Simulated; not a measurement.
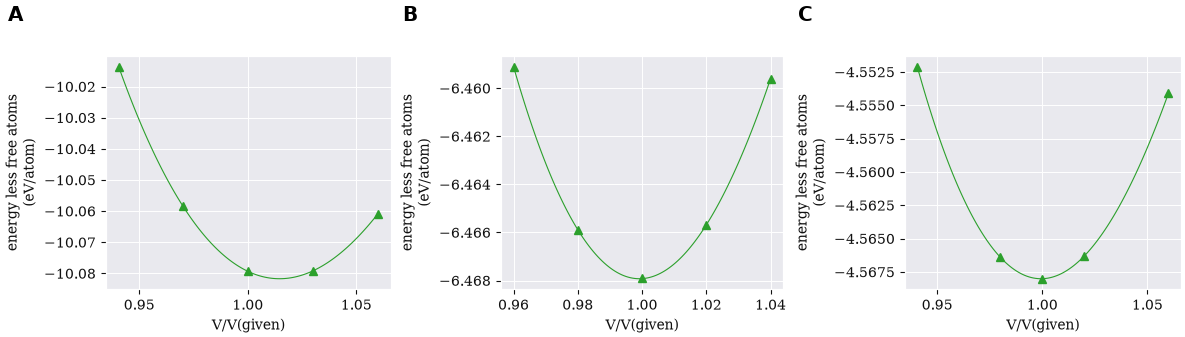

Each panel shows the energy less free atoms against V/V(given) for one of these solids: C, Pm-3m (No. 221), 5.6 Å³/atom; Sc, P6_3/mmc (No. 194), 24.7 Å³/atom; TaC, Fm-3m (No. 225), 11.0 Å³/atom.

Method: periodic Kohn-Sham DFT of a crystal at fixed atoms, scaled to the stated factor times the given cell; pressure positive in compression, energy less spherical unpolarised free atoms. Level: PBE.

Match the panels to the solids.

A is TaC (energy less free atoms from −10.0793 eV/atom to −10.0136 eV/atom, V0 11.21 Å³/atom, B0 321 GPa); B is C (energy less free atoms from −6.4679 eV/atom to −6.4591 eV/atom, V0 5.593 Å³/atom, B0 306 GPa); C is Sc (energy less free atoms from −4.5680 eV/atom to −4.5521 eV/atom, V0 24.64 Å³/atom, B0 54.1 GPa).

For Sc, limits of the calculation: the atomic fractions, and in a volume scan the shape, are frozen while scaling, which makes layered, chain and framework solids too stiff.

For TaC, limits of the calculation: no spin-orbit coupling on heavy atoms.

Timing: 15 timed runs behind this took 2.2 to 40 s of wall time each (median 15 s), on one thread of various AMD EPYC, Arm Neoverse and Intel Xeon processors. The hosts were shared with other jobs. The program was a development build.
